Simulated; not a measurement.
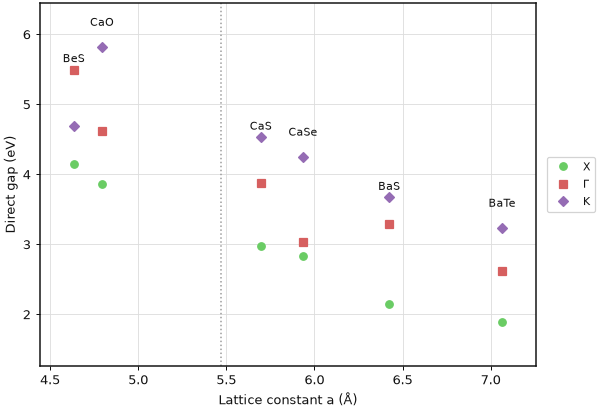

Direct gap at each named k point, for seven rocksalt crystals against the lattice constant, each in a cell relaxed with r2SCAN. All by the program with LDA, without spin-orbit coupling, no moments; potentials: built-in PAW set.

```csv
compound,a (Å),k mesh,X (eV),Γ (eV),K (eV),smallest gap found (eV)
BeS,4.635,10×10×10,4.16,5.50,4.70,0.95
CaO,4.795,10×10×10,3.86,4.62,5.82,3.48
CaS,5.696,8×8×8,2.97,3.87,4.53,2.15
CaSe,5.935,8×8×8,2.84,3.03,4.25,1.90
BaS,6.424,8×8×8,2.15,3.30,3.67,2.03
BaTe,7.065,6×6×6,1.89,2.62,3.23,1.53
```

Question: MgSe (a = 5.473 Å, dotted line) is left out. Estimate its value at Γ.

Answer: A straight line through the other values at Γ gives 4.13 eV. The run gives 3.40 eV at X, 2.30 eV at Γ and 4.32 eV at K, so the line misses by 1.83 eV: a straight line in the lattice constant doesn't capture this level.

Question: Does the value at Γ follow the lattice constant?

Answer: Loosely: it tends to fall by about 1.0 eV per Å (correlation −0.74). More than one element changes from compound to compound, so size isn't the only cause. The lowest value is 2.30 eV (MgSe) and the highest 5.50 eV (BeS).

The PAW data sets were made with another functional. LDA, GGA and most meta-GGA functionals understate gaps. Spin-orbit coupling is left out, which matters for Ba, Te and Se. The usual form of BeS is zincblende. In BeS, CaO, MgSe, CaS, CaSe, BaS and BaTe the smallest gap is indirect or lies off these points.

Time and hardware: 7 timed runs behind this (LDA single point; inputs of 2 atoms) took 0.58 to 2.7 s of wall time each (median 1.3 s), on 2 threads of various AMD EPYC and Arm Neoverse processors (where recorded). Launch command: `dft run input.yaml --threads 2 --pin off --max-ram 2211MiB --backend cpu --events-out ev --progress --plain --runs-dir out`. Some hosts were shared with other jobs. The program was a development build.
